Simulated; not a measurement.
Consider SnO2.

```yaml
crystal:
  lattice:
    - [4.72127, 0.00000, 0.00000]
    - [0.00000, 4.72425, 0.00000]
    - [0.00000, 0.00000, 3.19002]
  atoms:
    - { symbol: Sn, position: [0.50000, 0.50000, 0.50000] }
    - { symbol: Sn, position: [0.00000, 0.00000, 0.00000] }
    - { symbol: O, position: [0.30557, 0.30657, 0.00000] }
    - { symbol: O, position: [0.80557, 0.19343, 0.50000] }
    - { symbol: O, position: [0.19443, 0.80657, 0.50000] }
    - { symbol: O, position: [0.69443, 0.69343, 0.00000] }
```

Space group P4₂/mnm; a structure from a database of computed crystals, not necessarily the ambient phase.

Computed with an electronic-structure code, DFT LDA, scalar-relativistic, plane waves, PAW.

Question: What can the converged valence pseudo-density and electron localisation function tell about the bonding?

Answer: Sn–O (2.04 Å): ρ at the midpoint is about 0.69 e/Å³; the ELF peaks at about 0.80 in the valence shell of O, 0.6 Å from its nucleus, and is about 0.25 at the midpoint; no shared electron pair shows on this line.

Question: Metal or insulator at this level of theory?

Answer: It is gapped, with a Kohn–Sham gap of 1.2 eV on the k-point mesh (the band edges may lie off the mesh, which would make the gap smaller).

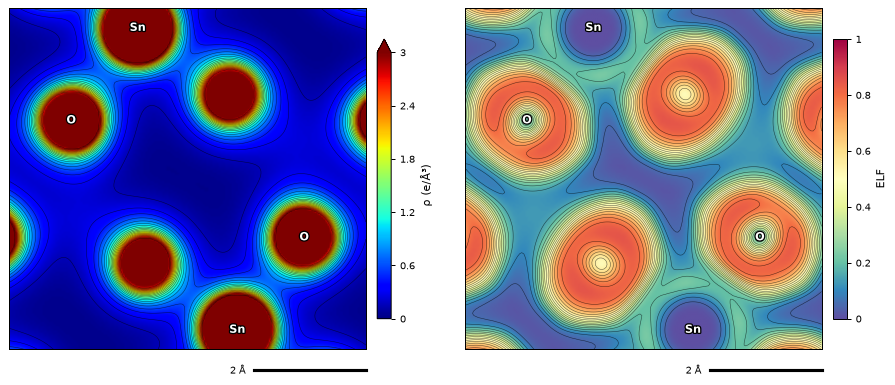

Computed valence pseudo-density and electron localisation function on the (111) plane of the conventional cell, in this order. Atoms just off the plane (O, 0.3 Å away) can leave unmarked features too.

Core electrons are frozen (PAW), and the valence fields are smoothed inside the atomic spheres.

Time and hardware: a run of the LDA cell relaxation behind this (6 atoms in its input) took 25 s of wall time on one thread of AMD EPYC 7R13 (Zen 3), with a peak memory of 0.48 GiB. Launch command: `dft run input.yaml --threads 1 --pin off --max-ram 2560MiB --backend cpu --events-out ev --progress --plain --runs-dir out`. The host was shared with other jobs. The program was a development build.
